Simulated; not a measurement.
Structure data:

```
CELL_PARAMETERS angstrom
4.34163 0.00000 0.00000
0.00000 4.34163 0.00000
0.00000 0.00000 6.01928
ATOMIC_POSITIONS crystal
Na 0.00000 0.00000 0.00000
Sb 0.50000 0.50000 0.50000
Se 0.00000 0.00000 0.50000
Se 0.50000 0.50000 0.00000
```

Question: Before looking at a picture, describe the arrangement of atoms.

Answer: Chemical formula NaSbSe2. Its lattice is primitive tetragonal, its space group P4/mmm (No. 123). In the cell are 1 Na, 1 Sb, 2 Se, which makes 1 formula unit. About every Na there are six Se in an octahedral arrangement at 3.01 to 3.07 Å. About every Sb there are six Se in an octahedral arrangement at 3.01 to 3.07 Å. Se takes two kinds of site: 1b with four Sb and two Na in an octahedral arrangement (3.07 Å to Sb, 3.01 Å to Na); 1c with four Na and two Sb in an octahedral arrangement (3.07 Å to Na, 3.01 Å to Sb). The bonds build a three-dimensional framework.

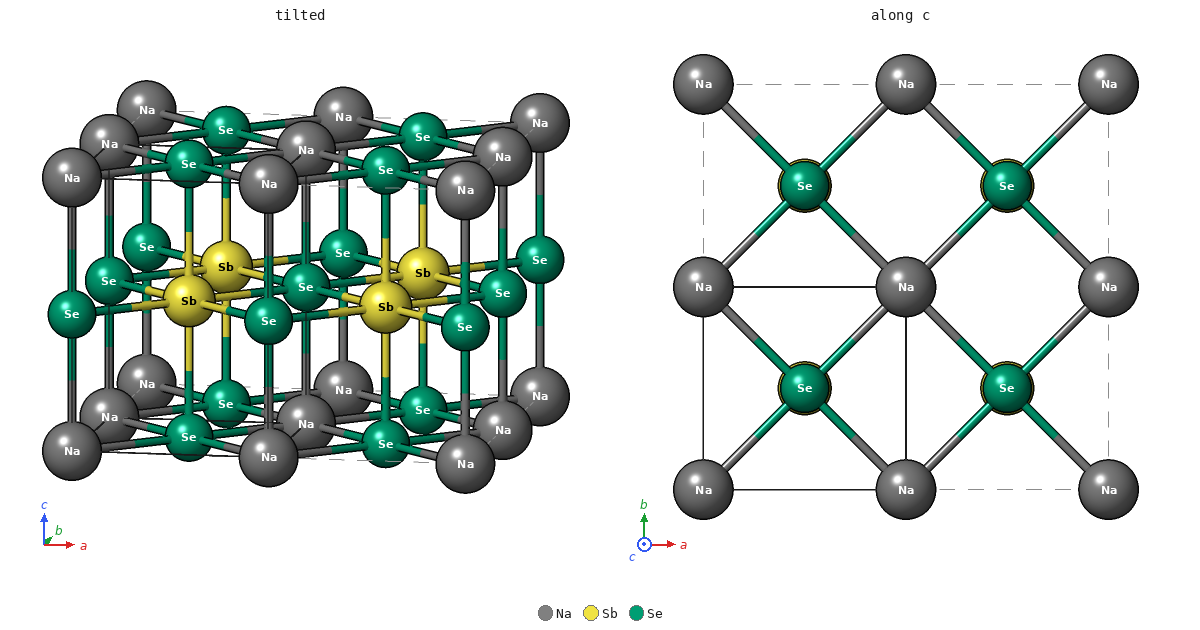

Shown here is a ball-and-stick view of the crystal, taken slightly off an axis and along the c axis. The drawing covers 2×2×1 cells, and the solid lines enclose one conventional unit cell. Colours: sodium grey, antimony yellow, selenium teal.

The structure was taken from a structure listed in the Materials Project. The cell was then strained or its atoms displaced on purpose. It was set up as input for a calculation with the program.

Timing: the r2SCAN single point behind this (4 atoms in its input) was stopped at its time limit after 57 s of wall time on one thread (processor not recorded). Command: `dft run input.yaml --threads 1 --pin off --max-ram 1331MiB --backend cpu --events-out ev --progress --plain --runs-dir out`. The program was a development build.
